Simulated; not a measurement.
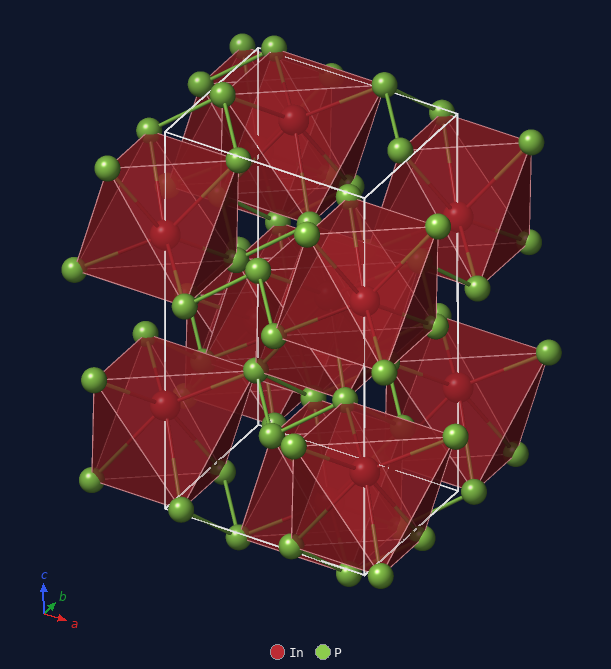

An orthographic polyhedral view of the structure, from a general direction. The frame is the drawn cell (a repeat of the simulation cell); atoms at its boundary are shown with their periodic copies. Some neighbours outside the box are added.

It has the composition InP₃. Within 0.01 Å the space group is R-3m (No. 166), rhombohedral (trigonal R). The cell has 24 atoms, namely 6 In, 18 P. Each In atom has six P around it. P is linked to two In and two P. The bonds build a three-dimensional framework.

The model was built from a structure as deposited in the Crystallography Open Database. The final geometry of a relaxation with DFT LDA, scalar-relativistic, plane waves, PAW is shown.

The LDA cell relaxation behind this (8 atoms in its input) took 76 s of wall time on 2 threads of AMD EPYC 9R45 (Zen 5), with a peak memory of 0.77 GiB. The host was shared, so the time is rough. The program was a development build.
